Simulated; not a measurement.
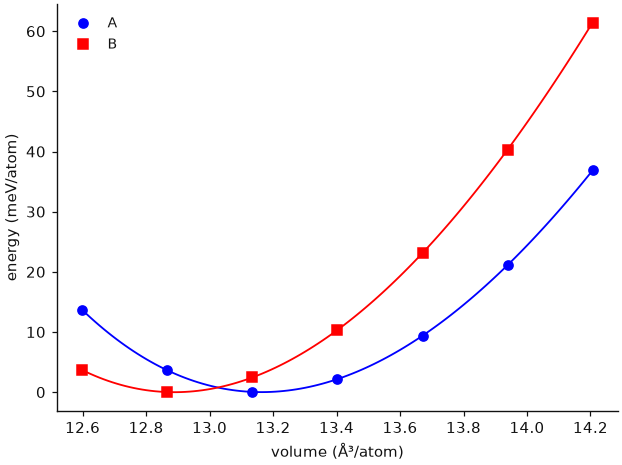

The figure compares two calculations of the energy against volume, each curve from its own zero. The first is for TiNi, space group P4/mmm (No. 123).

The cell holds 2 atoms.

Computed with an electronic-structure code: plane-wave DFT, collinear spins; energies at scaled volumes of the given cell, shape and fractions fixed, counted from the fit's minimum, third-order Birch-Murnaghan fit. Level: PBEsol, collinear spin.

```csv
setting,value
k mesh,10×10×8
occupations,Fermi–Dirac
smearing width,0.05 eV
potentials,built-in PAW
wave cutoff,420 eV
density cutoff,1680 eV
```

In the second, the level changes from PBEsol to r2SCAN. The second calculation uses wave cutoff 500.0 eV.

Which of A and B is the second calculation, and what did the change do?

A. The equilibrium volume rises from 12.89 to 13.16 Å³/atom (+2.1 %) and the bulk modulus falls from 173 to 166 GPa (−4.0 %).

For PBEsol, limits of the calculation: the atomic fractions, and in a volume scan the shape, are frozen while scaling, which makes layered, chain and framework solids too stiff.

For r2SCAN, limits of the calculation: state may lie high; the atomic fractions, and in a volume scan the shape, are frozen while scaling, which makes layered, chain and framework solids too stiff.

V0 and the bulk modulus come from third-order Birch–Murnaghan fits.

Wall time of the runs with 2 atoms in the input: PBEsol single point (7 runs), 8.9 to 13 s each; r2SCAN single point (7 runs), 35 to 42 s each; PBEsol equation of state, 75 s; r2SCAN equation of state, 4.3 min. They ran on one thread of Intel Xeon at 2.3 GHz. This isn't a like-for-like benchmark. The hosts were shared, and the program was a development build.
